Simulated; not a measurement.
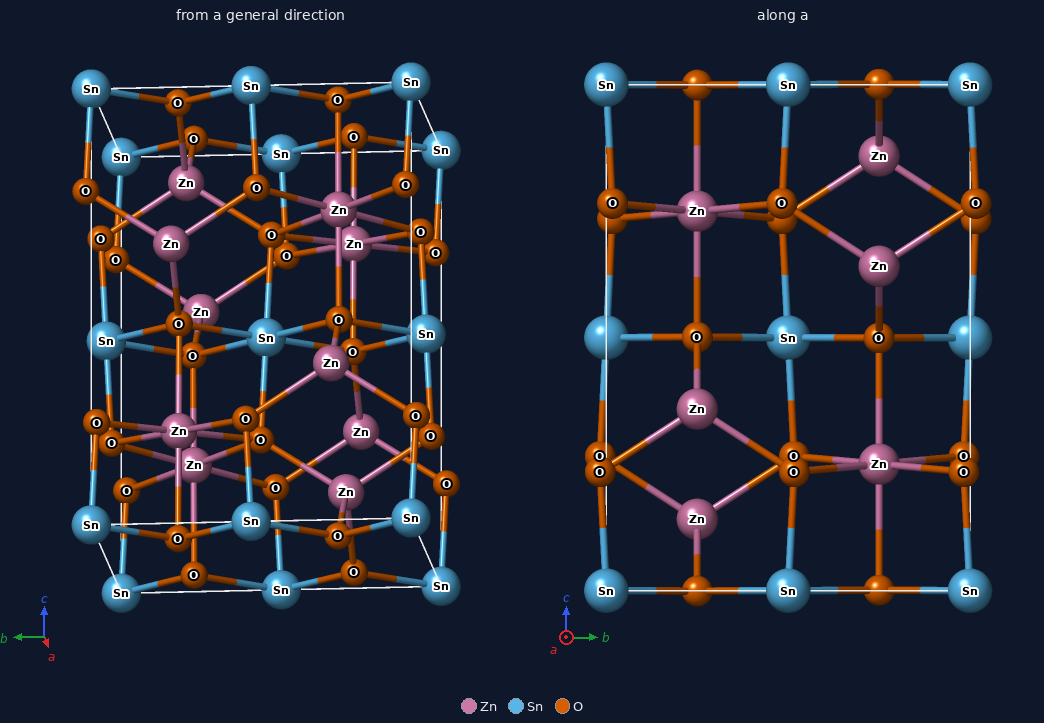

An orthographic ball-and-stick view of the structure, from a general direction and along the a axis. The conventional unit cell is drawn as a box.

The cell is given by a = 5.994 Å, b = 6.235 Å, c = 8.676 Å, α = 90.00°, β = 90.00°, γ = 90.00°.

**Which formula follows from counting the atoms?**

Zn$_{2}$SnO$_{4}$. The cell holds 8 Zn, 4 Sn, 16 O, counting shared atoms by their share.

**Lattice type?**

Body-centred orthorhombic.

**How many neighbours does Sn have, and of what kind?**

Six O in an octahedral arrangement at about 2.0 to 2.1 Å.

**Describe the connectivity.**

The bonds build a three-dimensional framework.

Provenance: a structure listed in the Materials Project. Earlier steps of the study, as a rule a relaxation of our own, may have changed the cell and positions, so they can lie some per cent off the listed ones. It was run through an electronic-structure code as a DFT input.

At this level of theory the run's own cell isn't at rest (compressed, at 7 GPa), so its distances can differ from those at equilibrium, the more so the softer the solid.

Time and hardware: the PBE band structure behind this (14 atoms in its input) took 15 s (wall time) on one NVIDIA H100 GPU, with 2 threads of AMD EPYC 7R13 (Zen 3). The host was shared, and the program was a development build.
